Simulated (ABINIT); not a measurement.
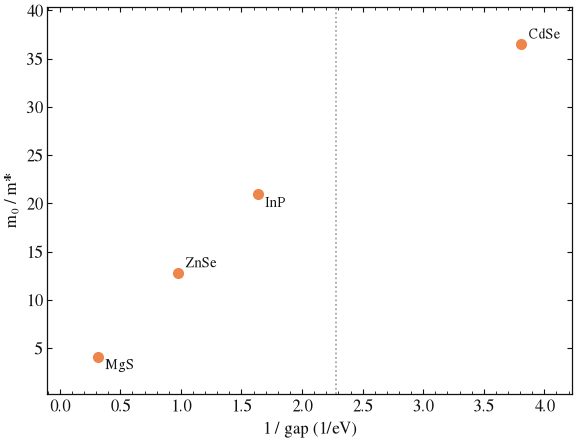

Inverse electron mass at the conduction-band bottom at Γ (harmonic mean of the principal masses, from density-functional perturbation theory in ABINIT) against the inverse direct gap on the same cell, functional and potentials, for zincblende compounds. No spin polarisation, no spin-orbit coupling; potentials: JTH PAW LDA v2.0, PseudoDojo NC SR LDA v0.4.1 standard, PseudoDojo NC SR PBEsol v0.4 stringent and PseudoDojo NC SR PBEsol v0.4.1 standard.

```csv
compound,functional,a (Å),gap at Γ (eV),m*/m0
CdSe,LDA,6.141,0.262,0.0274
InP,PBEsol,5.861,0.611,0.048
ZnSe,LDA,5.668,1.027,0.078
MgS,LDA,5.666,3.166,0.243
```

### GaAs (PBEsol, a = 5.654 Å) has a gap of 0.438 eV (dotted line). Estimate its electron mass.

The two-band k·p rule m0/m* = 1 + Ep/Eg turns each pair into an energy Ep: CdSe 9.3, InP 12.2, ZnSe 12.1 and MgS 9.9 eV, with a median of 11.0 eV. Ep varies from compound to compound, so the gap fixes the mass only roughly. With the median, m*/m0 = 1/(1 + 11.0/0.438) = 0.038. The run gives 0.0254 (Ep = 16.8 eV), so the estimate is 51 % high.

This Ep is only what the two-band rule gives at this level of theory; tabulated Kane energies are larger. An understated gap makes such a mass too light. Spin-orbit coupling is left out, which matters for In, Se and As. The usual form of CdSe is wurtzite, though both occur. ZnSe: the cell was built from a pattern and not relaxed, so its bond lengths can be off. The usual form of MgS is rocksalt.

Run times: 10 timed runs behind this (inputs of 2 atoms) needed 10 s to 2 min of wall time each (median 42 s), on one thread of various Arm Neoverse and Intel Xeon processors. Of these: LDA single point (3 runs), 12 to 46 s each; PBEsol single point (2 runs), 39 to 44 s each. Launch command: `abinit run.abi > log 2>&1`. This isn't a like-for-like benchmark. The hosts were shared with other jobs, which can slow a run.
